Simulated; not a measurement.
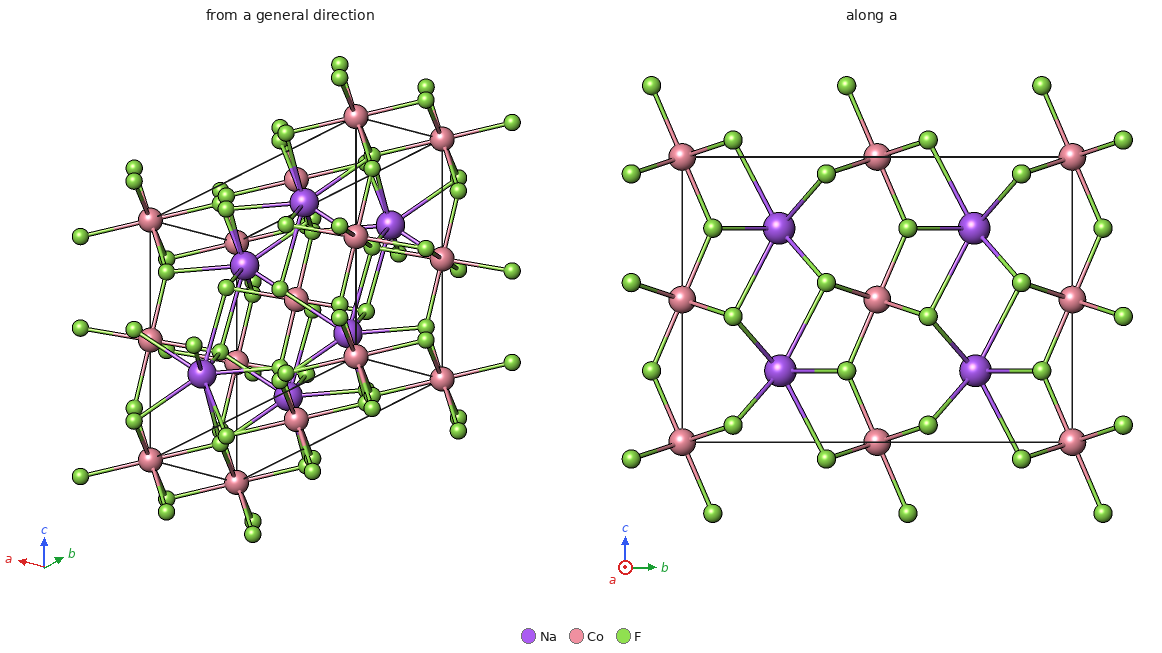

An orthographic ball-and-stick view of the structure, from a general direction and along the a axis. The conventional unit cell is outlined; an atom on or near a face, edge or corner is repeated at each equivalent position. Some atoms of the next cells are drawn as well.

The lattice constants are a = 3.07 Å, b = 10.18 Å, c = 7.44 Å, α = 90.00°, β = 90.00°, γ = 90.00°.

Bonds are drawn for Co–F up to 2.38 Å, F–Na up to 2.90 Å (cut-off distances).

The composition is NaCoF₃.

Question: Which Bravais lattice does it have?

Answer: Base-centred orthorhombic.

Question: What is Co bonded to?

Answer: Each Co has six F in an octahedral arrangement at about 2.0 to 2.1 Å.

Question: Give the coordination environment of Na.

Answer: Each Na has eight F at about 2.3 to 2.6 Å.

Question: Is the bonded network molecular, chain-like, layered or three-dimensional?

Answer: With all bonds counted the structure is a three-dimensional framework. Leaving out the bonds to Na, what remains is CoF3 layers parallel to (010).

The initial geometry was a structure listed in the Materials Project. This is the structure after a relaxation with DFT PBE+D3(BJ), scalar-relativistic, plane waves, PAW.

Cost: the PBE+D3(BJ) cell relaxation behind this (10 atoms in its input) took 3 min of wall time on 2 threads of Intel Xeon 6975P-C (Granite Rapids), with a peak memory of 1.1 GiB. Command: `dft run input.yaml --threads 2 --pin off --max-ram 5120MiB --backend cpu --events-out ev --progress --plain --runs-dir out`. The host was shared, so the time is rough. The program was a development build.
